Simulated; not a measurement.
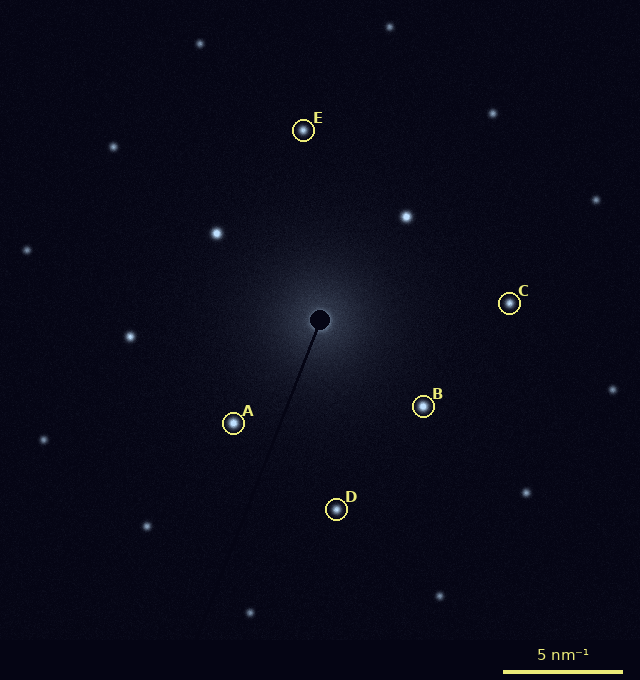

Computed electron diffraction pattern, 80 kV, single scattering only, B = 0.5 Å². The zone axis points towards the electron source and the pattern is seen from the source side.

The sample is Fe, space group Fm-3m (No. 225), a = 3.521 Å. Structure: the input geometry of an electronic-structure calculation (not necessarily at equilibrium).

```tsv
atom	site	symmetry	x	y	z
Fe	4a	m-3m	0.0000	0.0000	0.0000
```

Spot A is indexed -2 0 0 and spot B 0 -2 0.

Index the other marked spots.

C = −A + B = 2 -2 0 (d = 1.245 Å). D = A + B = -2 -2 0 (d = 1.245 Å). E = −A − B = 2 2 0 (d = 1.245 Å).

Find the zone axis.

The cross product of A and B is parallel to [001]; every spot obeys hu + kv + lw = 0.

What are the spacings of A and B and the angle between them?

d(A) = 1.760 Å, d(B) = 1.760 Å, and the angle is 90.0°.

Timing: the run behind this (2 atoms in its input) needed 17 s on 2 threads (processor not recorded). The program was a development build.
